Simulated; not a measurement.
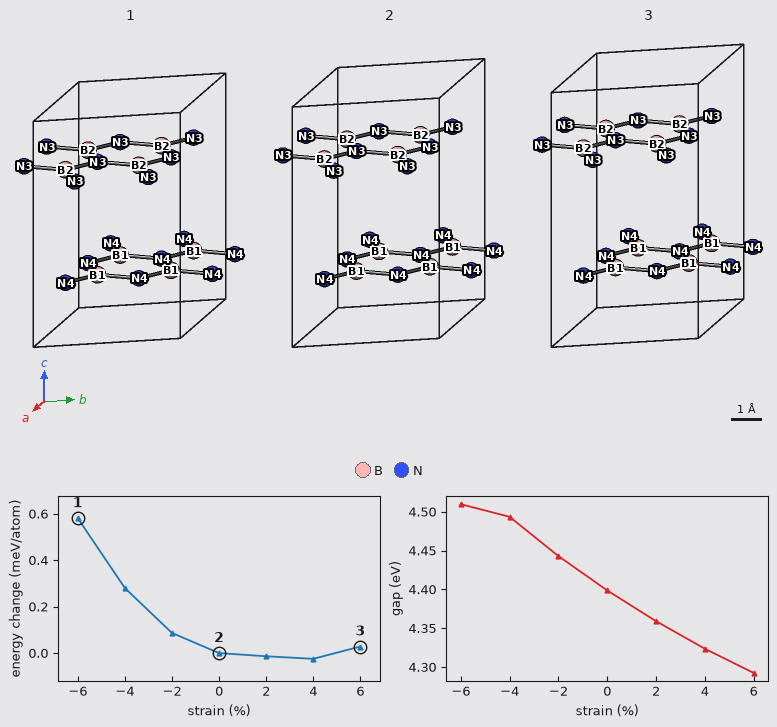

Members of a series of calculations on crystalline BN (set up in P6_3/mmc), marked on the first curve. Style: ball-and-stick. Shown: the cell of the calculation, repeated to show the pattern, slightly off an axis.

Computed with DFT PBE, scalar-relativistic, plane waves, PAW. Settings: plane-wave cutoff 420 eV; k-point mesh 12 × 12 × 4; occupations gaussian; smearing width 0.02 eV; no spin polarisation.

### Describe the series.

Strain along c alone, the other axes held, atoms relaxed. 1 (strain −6.0 %): energy change 0.6 meV/atom, volume 10.72 Å³ per atom, gap 4.51 eV. 2 (strain 0.0 %): energy change 0.0 meV/atom, volume 11.40 Å³ per atom, gap 4.40 eV. 3 (strain 6.0 %): energy change 0.0 meV/atom, volume 12.08 Å³ per atom, gap 4.29 eV. The rest compares 1 with 3. The drawn cell changes as follows: a = b unchanged at 5.024 Å, c 7.843 → 8.844 Å (+12.8 %); the volume changes by +12.8 %. 

Limits of the set-up: without a dispersion correction the spacing of layers or molecules that only dispersion holds together is unreliable.

Run times: 7 of the runs behind this (PBE single point; inputs of 4 atoms) took 0.88 to 5.5 s of wall time each (median 4.2 s), on one thread of Intel Xeon 6975P-C (Granite Rapids) or Intel Xeon at 2.5 GHz (Skylake/Cascade Lake). The hosts were shared with other jobs. The program was a development build.
